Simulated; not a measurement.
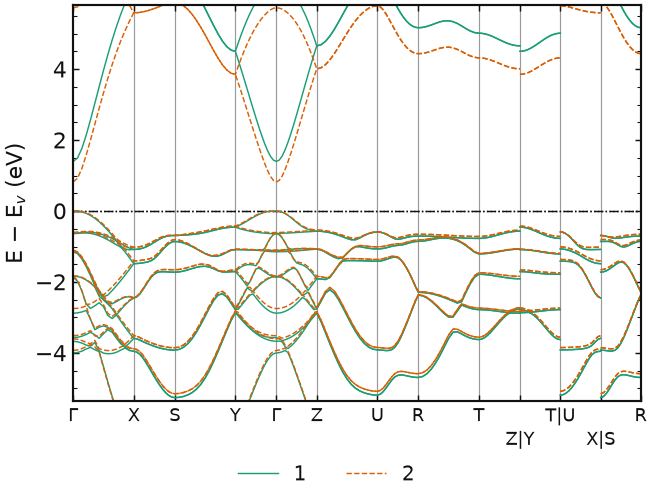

Band structures of SnO₂, space group Pnnm, 6 atoms in the cell (a = 4.79 Å, b = 4.87 Å, c = 3.24 Å, α = 90.00°, β = 90.00°, γ = 90.00°), by two methods on the same cell. Each is counted from its own valence-band top.

### Which curve is which? The methods: BLYP, r2SCAN.

1 is r2SCAN; 2 is BLYP. r2SCAN gives a gap of 1.40 eV along the path and BLYP gives a gap of 0.82 eV along the path.

Settings. r2SCAN: built-in PAW, no spin polarisation, no spin-orbit coupling, 5×5×6 k mesh, 500 eV cutoff, Fermi-Dirac smearing of 0.05 eV. BLYP: built-in PAW, no spin polarisation, no spin-orbit coupling, 5×5×6 k mesh, 420 eV cutoff, Fermi-Dirac smearing of 0.05 eV.

In reduced coordinates of the cell that was run, X is (0, 0, 0.5), S is (0.5, 0, 0.5), Y is (0.5, 0, 0), Z is (0, 0.5, 0), U is (0, 0.5, 0.5), R is (0.5, 0.5, 0.5) and T is (0.5, 0.5, 0). The cell is at −8 GPa in r2SCAN and 5 GPa in BLYP. The PAW data sets were made with another functional. LDA, GGA and most meta-GGA functionals understate gaps. The usual form of SnO2 is rutile.

Wall time of the runs with 6 atoms in the input: BLYP band structure, 14 s; r2SCAN band structure, 23 s. They ran on 2 threads of Intel Xeon at 2.7 GHz. Each time covers all that its run computed. The hosts were shared, and the program was a development build.
